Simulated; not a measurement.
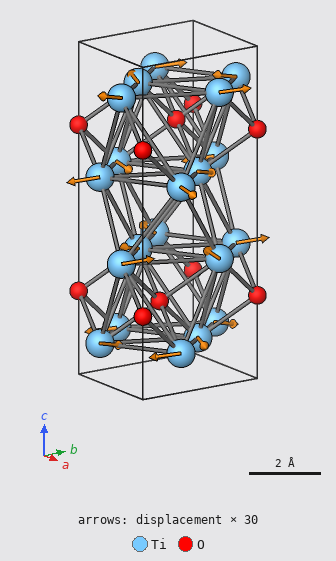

A relaxation of crystalline Ti3O (set up in P-31c). The starting structure is drawn; orange arrows show the displacements (the part carried along by the change of the cell is left out), magnified 30 times.

A ball-and-stick model of the cell of the calculation, seen slightly off an axis.

Theory: DFT r2SCAN, scalar-relativistic, plane waves, PAW.

The input:
```yaml
crystal:
  lattice:
    - [5.15, 0.0, 0.0]
    - [-2.575, 4.4600308295, 0.0]
    - [0.0, 0.0, 9.56]
  atoms:
    - { symbol: Ti, position: [0.3331, 0.9999, 0.118] }
    - { symbol: Ti, position: [0.0001, 0.3332, 0.118] }
    - { symbol: Ti, position: [0.6668, 0.6669, 0.118] }
    - { symbol: Ti, position: [0.0001, 0.6669, 0.382] }
    - { symbol: Ti, position: [0.6668, 0.9999, 0.382] }
    - { symbol: Ti, position: [0.3331, 0.3332, 0.382] }
    - { symbol: Ti, position: [0.6669, 0.0001, 0.882] }
    - { symbol: Ti, position: [0.9999, 0.6668, 0.882] }
    - { symbol: Ti, position: [0.3332, 0.3331, 0.882] }
    - { symbol: Ti, position: [0.9999, 0.3331, 0.618] }
    - { symbol: Ti, position: [0.3332, 0.0001, 0.618] }
    - { symbol: Ti, position: [0.6669, 0.6668, 0.618] }
    - { symbol: O, position: [0.6666666667, 0.3333333333, 0.25] }
    - { symbol: O, position: [0.3333333333, 0.6666666667, 0.75] }
    - { symbol: O, position: [0.0, 0.0, 0.25] }
    - { symbol: O, position: [0.0, 0.0, 0.75] }
basis:
  ecutwfc: 500
kpoints:
  mp_grid: { grid: [12, 12, 4] }
hamiltonian:
  xc: r2scan
scf:
  occupations: { method: gaussian, width: 0.1 }
output:
  forces: true
  stress: true
  eigenvalues: true
relax:
  adjacent_minimum: "off"
  f_tol: 0.005
  max_steps: 80
  cell: { stress_tol: 0.05 }
```

Command:
```bash
dft run input.yaml --threads 4 --pin off --max-ram 10240MiB --backend cpu --events-out ev --progress --plain --runs-dir out
```

Q: Atoms of which element are displaced furthest, and by how much?

A: Titanium: up to 0.033 Å, against 0.000 Å for oxygen.

Q: What did the optimiser do to the structure, and how much energy did it gain?

A: The largest moves relative to the cell, 0.033 Å, are those of 12 atoms (Ti1, Ti2, Ti3, Ti4 and others). Ti9 goes roughly along −a. O stays in place. Cell: a = b 5.150 → 5.133 Å (−0.3 %), c 9.560 → 9.468 Å (−1.0 %). Volume −1.6 %. Among the contacts that change: Ti1–Ti6 3.052 → 3.003 Å, Ti10–Ti11 2.974 → 3.019 Å, Ti10–Ti11 (another image) 2.975 → 2.932 Å, Ti1–Ti8 2.834 → 2.797 Å. The space group stays P-31c (No. 163). After 5 accepted moves (7 points after the start) the energy has fallen by 0.140 eV per cell of the calculation. The largest force component goes from 0.49 to 0.00084 eV/Å. The pressure goes from −3.47 to −0.01 GPa. The line search rejected the trial step at point 1 of the run, counted from 0. At 1 point the geometry stayed and the basis and grid were re-selected for the new cell (energy shift of 2.4 meV per cell of the calculation at most each time). The run took 11 min on 4 threads of Intel(R) Xeon(R) Processor @ 2.50GHz (Skylake/Cascade Lake), with other jobs on the host, peak memory 2.3 GiB.
